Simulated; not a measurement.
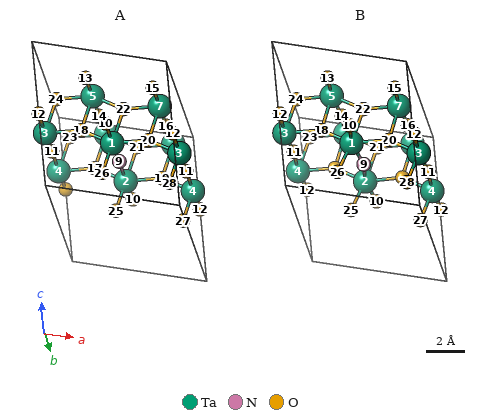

Two geometries of a defect cell of composition Ta₈NO₁₉, drawn at one scale. One is the start of a relaxation, the other its converged end. A ball-and-stick model of the cell of the calculation (origin shifted), seen from a free direction.

Theory: DFT PBEsol, scalar-relativistic, plane waves, PAW. Set-up: plane-wave cutoff 420 eV; k-point mesh 2 × 2 × 2; occupations gaussian; smearing width 0.01 eV; collinear spin; atoms relaxed in a fixed cell; force threshold 0.025 eV/Å; at most 45 steps.

> Which one is relaxed?

Structure B is the relaxed one. Case: N on a O site (n), charge +0, atoms relaxed at the host's cell. The N atom moves most: 0.32 Å along [3 −1 −2]. Largest moves by element: N 0.32 Å, O 0.28 Å, Ta 0.06 Å. The lattice vectors keep their values. Near-neighbour distances that change, for instance: O–Ta 1.985 → 2.045 Å, N–Ta 1.930 → 1.985 Å, O–Ta 1.987 → 1.937 Å, O–Ta 2.195 → 2.167 Å. Among the angles between lasting bonds that change: Ta–N–Ta 177.3° → 160.1°, N–Ta–O 177.3° → 161.6°, Ta–O–Ta 177.3° → 163.0°. The energy falls by 0.296 eV per cell of the calculation in 16 accepted moves (19 points after the start). Largest force component: 1.4 eV/Å at the start, 0.011 eV/Å at the end. The line search rejected the trial steps at points 6, 12, 15 of the run, counted from 0.

Limits of the set-up: the periodic images lie only 7.7 Å apart, so the values are limited by the cell's size.

Run time: the PBEsol relaxation behind this (28 atoms in its input) took 6.8 min (wall time) on 4 threads of Arm Neoverse V1, with a peak memory of 1.6 GiB. The command was `dft run input.yaml --threads 4 --pin off --max-ram 10240MiB --backend cpu --events-out ev --progress --plain --runs-dir out`. The machine was shared, and the program was a development build.
